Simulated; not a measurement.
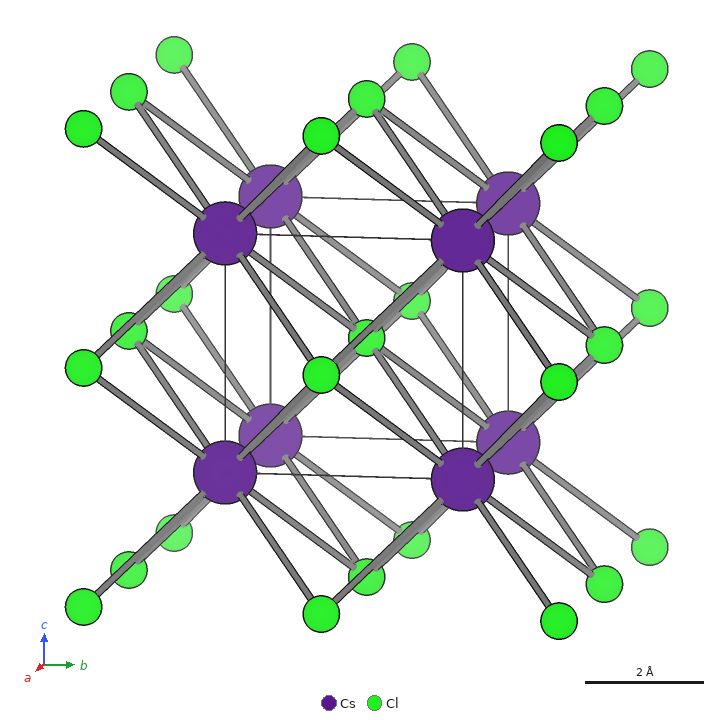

Shown here is a ball-and-stick view of the crystal, taken slightly off an axis. Thin lines show the conventional unit cell, with boundary atoms drawn in all their periodic places. Some neighbours outside the box are added.

CsCl, space group Pm-3m (No. 221), a = 4.14 Å, b = 4.14 Å, c = 4.14 Å, α = 90.00°, β = 90.00°, γ = 90.00°.

Level of theory and settings: unnamed code, G0W0 on PBE, plane waves, PAW, E_cut = 420 eV, a 4×4×4 grid in reciprocal space, no spin polarisation.

> How large a gap does the method give, if there is one?

An insulator with a GW gap of 7.69 eV on the k-mesh; by the Kohn–Sham levels that the GW step starts from, with a gap of 5.23 eV, direct.

Starting structure: a structure listed in the Materials Project. Earlier steps of the study may have refined or changed the cell and positions. An electronic-structure calculation with the program was run on it.

Cost: the run behind this (2 atoms in its input) needed 57 s of wall time on one NVIDIA H100 GPU, with 2 threads of AMD EPYC 7R13 (Zen 3). The host was shared with other jobs. The program was a development build.
